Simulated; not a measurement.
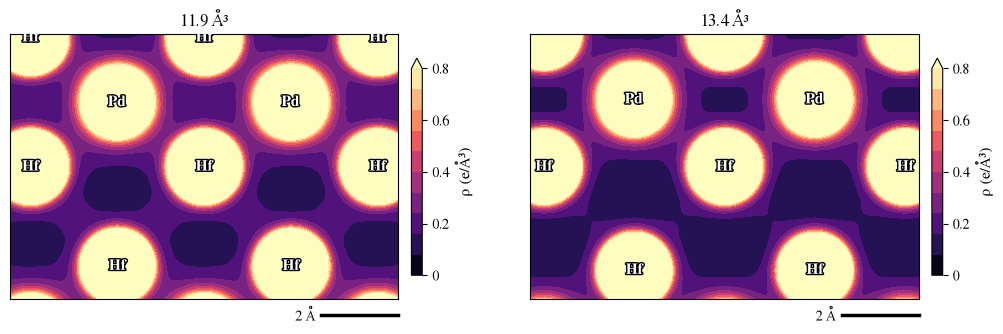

Hf2H2Pd. The valence charge density (pseudo) of cells scaled evenly to different volumes (given per atom above each panel), on the (001) plane of each (indices in the axes of the cell below), at one length scale and on one colour scale.

A structure from a database of computed crystals, not necessarily the ambient phase.

Level of theory: Kohn-Sham DFT of a periodic cell, PBE, built-in PAW.

In a PAW calculation such maps are meaningful between the atoms, not at the nuclei.

The largest cell:

```
Hf Pd H
1.0
    -3.30446    3.30446    0.00000
     1.65223   -1.65223    6.14920
     0.00000    3.30446    0.00000
Hf Pd H
2 1 2
Cartesian
  0.0000 0.0000 4.4106
  -1.6522 1.6522 1.7386
  0.0000 0.0000 0.0000
  -1.6522 3.3045 3.0746
  0.0000 1.6522 3.0746
```

| volume (Å³/atom) | Hf–Pd contact in the plane (Å) | ρ at its midpoint (e/Å³) | pressure (GPa) | 
| --- | --- | --- | --- |
| 11.91 | 2.798 | 0.295 | 11.2 | 
| 12.16 | 2.818 | ? | ? | 
| 13.43 | 2.912 | 0.249 | −7.1 | 

### Estimate the missing row, and compare with the calculation.

Over the known rows ln ρ falls by 1.49 per Å of Hf–Pd distance (the line through the two), which gives 0.286 e/Å³ at 2.818 Å; the calculation gives 0.287 e/Å³. For the pressure, a straight line in volume between the neighbouring rows gives 8.2 GPa; the calculation gives 7.3, lower because pressure rises ever faster on compression.

Time and hardware: 3 timed runs behind this (PBE single point; inputs of 5 atoms) needed 11 to 14 s of wall time each, on 2 threads of Intel Xeon at 2.7 GHz. Launch command: `dft run input.yaml --threads 2 --pin off --max-ram 5120MiB --backend cpu --events-out ev --progress --plain --runs-dir out`. The hosts were shared with other jobs. The program was a development build.
